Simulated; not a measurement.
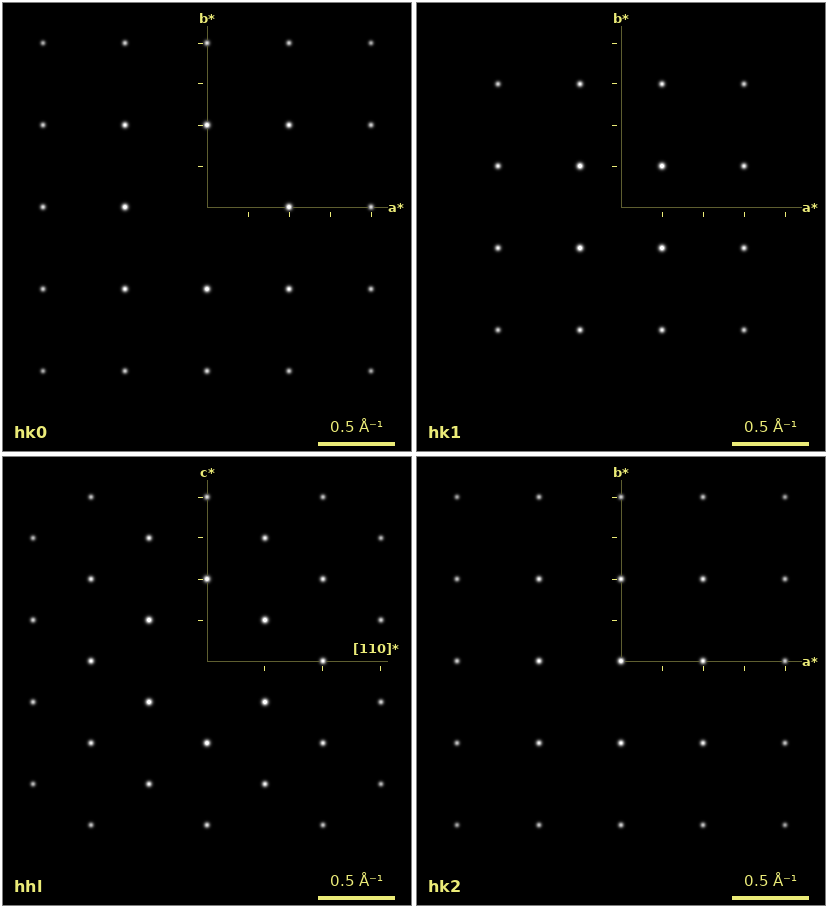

Simulated precession-type sections (X-rays; kinematic intensities, B = 0.5 Å²). The ticks mark integer indices of the conventional cell.

### Read the reciprocal cell and give the direct cell.

a* = 0.272, b* = 0.272, c* = 0.272 Å⁻¹; the cell is cubic with a = 3.67 Å.

### Which reflection conditions do the layers show?

Reflections are present only under these conditions. hkl: h + k = 2n, h + l = 2n; hk0: h = 2n, k = 2n; hhl: h + l = 2n; h00: h = 2n. The lattice is face-centred (F).

### Which space groups fit?

The intensities have Laue symmetry m-3m (the hk0 layer shows 4mm, hk1 shows 4mm). With these conditions the candidates are F432 (No. 209), F-43m (No. 216), Fm-3m (No. 225). Diffraction geometry alone does not choose among them; the structure has Fm-3m. The compound is Cu. Structure: the end point of a relaxation with the program, DFT, RPBE, plane waves (420 eV) with PAW, scalar-relativistic.

Time and hardware: the RPBE relaxation behind this took 15 s of wall time on 2 threads (processor not recorded). The program was a development build.
